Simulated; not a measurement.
# Single-point calculation of HfNbC$_{2}$

System: HfNbC$_{2}$ (R-3m, 4 atoms in the cell).
Method: DFT PBE, scalar-relativistic, plane waves, PAW, no spin polarisation.

The structure derives from a Materials Project entry. It belongs to a series of runs on one base structure; here: a random strain and shift of atoms within the space group. Figures and captions count atoms from 1; the log counts them from 0 in places.

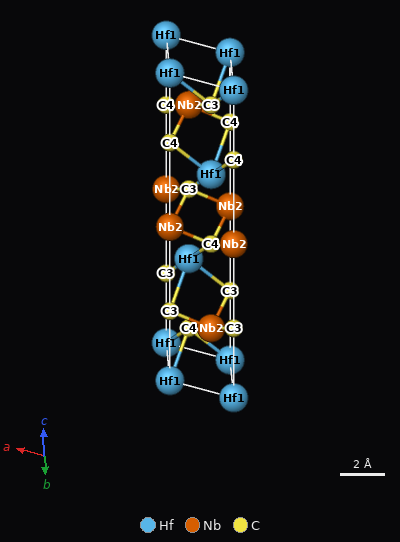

**Figure 1.** The structure (ball-and-stick view of the cell 3 times as large as that of the calculation, set on its symmetry axes, seen at an oblique angle; atoms are numbered from 1 in the order of the input).

Input file:
```yaml
crystal:
  lattice:
    - [1.628691346, 0.940325387, 5.4900265533]
    - [-1.628691346, 0.940325387, 5.4900265533]
    - [0.0, -1.8806507741, 5.4900265533]
  atoms:
    - { symbol: Hf, position: [0.0, 0.0, 0.0] }
    - { symbol: Nb, position: [0.5, 0.5, 0.5] }
    - { symbol: C, position: [0.2260718675, 0.2260718675, 0.2260718675] }
    - { symbol: C, position: [0.7739281325, 0.7739281325, 0.7739281325] }
basis:
  ecutwfc: 420
kpoints:
  mp_grid: { grid: [15, 15, 15] }
hamiltonian:
  xc: pbe
scf:
  occupations: { method: gaussian, width: 0.1 }
output:
  forces: true
  stress: true
  eigenvalues: true
```

Run on 1 thread of an x86-64 CPU, shared host.

Launch command:
```bash
dft run input.yaml --threads 1 --pin off --max-ram 1331MiB --backend cpu --events-out ev --progress --plain --runs-dir out
```

Log:
```
basis.fft_grid_basis auto: the FFT boxes are laid along the combinations [[1, 0, -1], [0, 1, -1], [0, 0, 1]] of the cell's own vectors, 3.257, 3.257 and 5.803 Å long. The dense box has 24×24×40 points. Along the cell's own vectors, as sized, it would have 40×40×40, 2.78 times as many. Of the 12 symmetry operations that the crystal satisfies within crystal.symmetry.tolerance (time reversal apart; of a slab, those that keep its plane) the dense box along the cell's own vectors carries 12, and the one as laid loses 8 of those. basis.fft_grid_basis: typed keeps the cell's own vectors: state it where this run's energies or levels are differenced outside the engine with another run's, or held beside a run that keeps those vectors.
Engine: dft, x86_64-unknown-linux-gnu
Pseudopotentials: kind: paw
Pseudopotential: Hf, paw, valence charge 26, recommended cutoff 420 eV (normal), Hf.paw
Pseudopotential: Nb, paw, valence charge 13, recommended cutoff 420 eV (normal), Nb.paw
Pseudopotential: C, paw, valence charge 4, recommended cutoff 420 eV (normal), C.paw
Functional definition: PBE
  parameter kappa = 0.804
  parameter beta = 0.06672455060314922
  exchange = pbe_x(kappa = kappa, mu = beta*pi^2/3)
  correlation = pbe_c(beta = beta)
Crystal: 4 atoms, lattice volume = 50.448 Å³
Basis set: ecut = 420 eV, 1021 PW (Γ), FFT grids on a1−a3, a2−a3, a3, exchange–correlation on 48×48×80 points (8 copies of the dense FFT grid, shifted against one another)
Bands: 29, of which v1, the nominal top of the filled ones, is band 24 counted from 1 (23 counted from 0)
Symmetry: 12 space group operations
Space group: R-3m (ITA 166), of the structure as read, at distance tolerance 3.7e-5 Å
k-points: 344 of 3375
Non-local potential: Hf, projectors of the file, l = 0: 3, l = 1: 2, l = 2: 2, l = 3: 3
Non-local potential: Nb, projectors of the file, l = 0: 3, l = 1: 2, l = 2: 2, l = 3: 1
Non-local potential: C, projectors of the file, l = 0: 2, l = 1: 2, l = 2: 1
PAW form: soft (Blöchl's): semilocal exchange-correlation on the pseudo side does not see the compensation charge
PAW one-centre angular grid: Hf, 590 points (default); XC on 64 Gauss nodes
PAW one-centre angular grid: Nb, 590 points (default); XC on 64 Gauss nodes
PAW one-centre angular grid: C, 110 points (default); XC on 64 Gauss nodes
Initial density: superposition of atomic densities (neutral atoms: chi_scale 0, normalization atom), corrected by the library's trained network
Initial wavefunctions: pseudopotential atomic-orbital guess
Functional: x = pbe(κ = 0.804, μ = 0.2195149727645171), c = pbe(β = 0.06672455060314922)
SCF iter   1: F=—  HF=-20776.296675 eV  |F-HF|=—  |Δ(HF+E_count)|=         —  Δρ=4.75e-3  dr2=1.51e-2  ethr=1.77e-3  ⟨swp⟩=5.3  Hψ=35870  notcnv=0
preconditioner: auto → Kerker (q_TF=auto, 2.696 Å⁻¹)  [metal: Δε(μ)=0.004 eV  Ē_g=17.355 eV  σ=0.100 eV  W_gap=0.02  n_scr=16 (ndim 8)  ℏωp=34.3 eV  f_vac=0.000  D(μ)=1.54/eV (n_scr^D=10)]
SCF iter   2: F=—  HF=-20776.295573 eV  |F-HF|=—  |Δ(HF+E_count)|=   1.10e-3  Δρ=1.98e-3  dr2=2.04e-3  ethr=3.21e-5  ⟨swp⟩=1.9  Hψ=14464  notcnv=0  defer=1
SCF iter   3: F=—  HF=-20776.295511 eV  |F-HF|=—  |Δ(HF+E_count)|=   6.15e-5  Δρ=7.61e-4  dr2=2.49e-4  ethr=4.33e-6  ⟨swp⟩=2.0  Hψ=14901  notcnv=0  defer=1
SCF iter   4: F=—  HF=-20776.295513 eV  |F-HF|=—  |Δ(HF+E_count)|=   1.88e-6  Δρ=3.62e-4  dr2=7.48e-5  ethr=5.31e-7  ⟨swp⟩=2.0  Hψ=17717  notcnv=0  defer=1
SCF iter   5: F=—  HF=-20776.295493 eV  |F-HF|=—  |Δ(HF+E_count)|=   1.99e-5  Δρ=1.20e-4  dr2=6.72e-6  ethr=1.59e-7  ⟨swp⟩=2.0  Hψ=15043  notcnv=0  defer=1
SCF iter   6: F=—  HF=-20776.295492 eV  |F-HF|=—  |Δ(HF+E_count)|=   1.51e-6  Δρ=3.96e-5  dr2=5.77e-7  ethr=1.43e-8  ⟨swp⟩=2.2  Hψ=15513  notcnv=0  defer=1
SCF iter   7: F=-20776.295492 eV  HF=-20776.295492 eV  |F-HF|=4.08e-8  |Δ(HF+E_count)|=   3.15e-7  Δρ=1.00e-5  dr2=4.01e-8  ethr=2.13e-10  ⟨swp⟩=8.1  Hψ=42652  notcnv=0
SCF 1 converged in 7 iterations: F = -20776.295492 eV  dr2 = 4.01e-8
  greatest PAW one-centre occupation: 0.998 electrons in one spin orbital (limit 2), on the Nb atom at site 1 (counted from 0), in its partial waves of l = 0
SCF converged after 7 iterations
Free energy (F): -20776.295492 eV
Harris-Foulkes:  -20776.295492 eV  (|F-HF|=4.08e-8)
Internal energy: -20776.287681 eV  (E = F + TS)
E sigma→0 (E₀):  -20776.291586 eV
Entropy (-TS):   -0.007811 eV (-1.953 meV/atom)
Fermi energy:    18.404631 eV
--- Per-component energies (eV) ---
  E_band       = -1.329085
  E_kinetic    = 992.704507
  E_local      = -6300.237974  (includes V_loc(G=0)·N_el)
  E_nonlocal   = -1074.282486
  E_hartree    = 2835.587209
  E_xc         = -572.394696
  E_vxc        = -599.376689  (∫ρ·V_xc dr)
  E_paw        = -10195.679147  (= ΣΔE_a)
  E_vpaw       = 1308.686293  (= ΣTr[D̂ρ^β])
  E_aug_tail   = 0.000015  (compensation charges beyond the density's cutoff)
  E_ewald      = -6461.985109
  E_smearing   = -0.007811  (= −TS)
  E_closure    = -0.000000  (closes the sum)
  Σ components = -20776.295492   (vs F -20776.295492, Δ=0.00e0)
--- Forces (eV/Å), atoms counted from 1 ---
  atom   1  Hf     0.00000000     0.00000000     0.00000000
  atom   2  Nb    -0.00000000     0.00000000     0.00000000
  atom   3  C      0.00000000    -0.00000000     5.72316935
  atom   4  C      0.00000000     0.00000000    -5.72316935
  max |Σ_I F_I| component: 8.88e-16 eV/Å
--- Stress (GPa, compression-positive) ---
        4.640100       0.000000      -0.000000
        0.000000       4.640100       0.000000
       -0.000000       0.000000      -9.362159
  P = ⅓ Tr σ = -0.0273 GPa (-0.273 kbar)
--- Band table (eV; the first three rows and the last of 344) ---
  k-point 0: bands = ["-43.8976", "-36.7898", "-13.0966", "-12.7711", "-12.7711", "-12.4574", "-12.2854", "-12.2854", "5.4620", "6.1152", "6.1199", "6.1381", "6.1381", "6.1503", "6.1503", "6.1897", "9.4159", "11.3904", "13.4480", "13.4480", "17.7314", "18.2698", "18.3784", "18.3784", "18.9963", "18.9963", "20.2102", "20.2102", "22.2190"]
  k-point 1: bands = ["-43.8964", "-36.7874", "-13.0877", "-12.7971", "-12.7767", "-12.4590", "-12.3069", "-12.2903", "5.5614", "6.1170", "6.1209", "6.1385", "6.1390", "6.1497", "6.1500", "6.1875", "9.3051", "11.5137", "13.4854", "13.5180", "17.7140", "17.8854", "17.9746", "18.1260", "19.1617", "19.3680", "20.4097", "20.4108", "22.1624"]
  k-point 2: bands = ["-43.8930", "-36.7806", "-13.0622", "-12.8700", "-12.7928", "-12.4642", "-12.3674", "-12.3044", "5.8408", "6.1214", "6.1242", "6.1404", "6.1415", "6.1490", "6.1535", "6.1814", "9.0366", "11.8400", "13.5651", "13.7165", "16.8169", "17.4202", "17.6898", "17.9728", "19.5417", "19.8644", "20.5484", "20.9260", "22.0551"]
  k-point 343: bands = ["-43.8964", "-36.7876", "-12.9496", "-12.8017", "-12.7757", "-12.6059", "-12.3063", "-12.2915", "6.0288", "6.1204", "6.1359", "6.1379", "6.1483", "6.1494", "6.1875", "6.2013", "8.0257", "13.3539", "13.6953", "13.7358", "15.1901", "17.1718", "17.3875", "18.6116", "19.1712", "19.4954", "20.6100", "20.7359", "21.9701"]
```

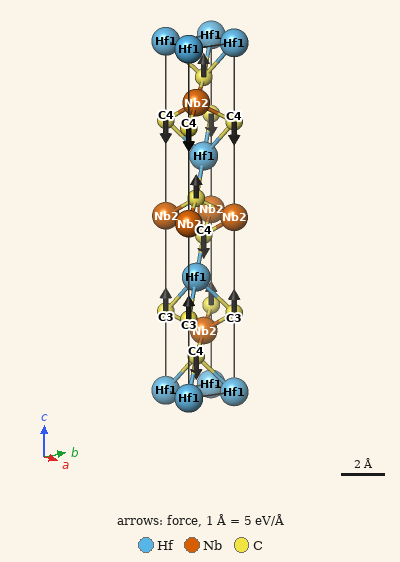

**Figure 2.** Forces on the atoms as black arrows (ball-and-stick view of the cell 3 times as large as that of the calculation, set on its symmetry axes, seen slightly off an axis; atoms are numbered from 1 in the order of the input). The largest act on C3, C4 (5.72 eV/Å). The geometry is not a stationary point of this energy.

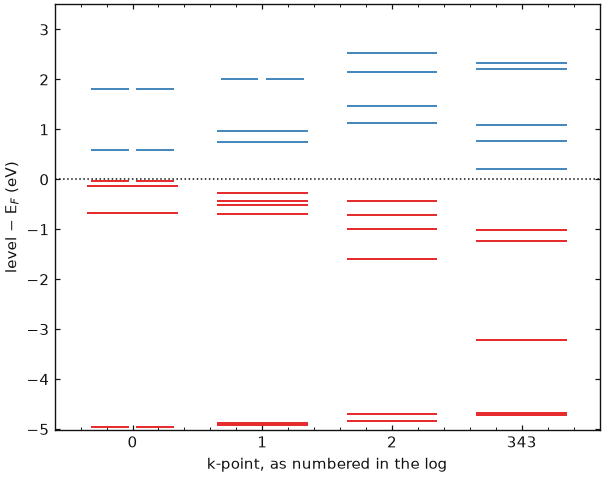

**Figure 3.** Kohn–Sham levels near the Fermi level (dotted) at the few k-points that the log prints; levels within 0.02 eV of each other stand side by side. The system is metallic on the full mesh.

Summary:

```csv
quantity,value
outcome,converged
space group (tolerance 0.01 Å),R-3m (166)
electrons treated,47
free energy,−20776.2955 eV
Fermi energy,18.405 eV
gap on the k-point mesh,none (metallic)
pressure,−0.03 GPa
largest force (length of the vector),5.723 eV/Å
wall time,63 s
peak memory,0.65 GiB
```

Notes:

Spin–orbit coupling is left out, which matters for Hf.
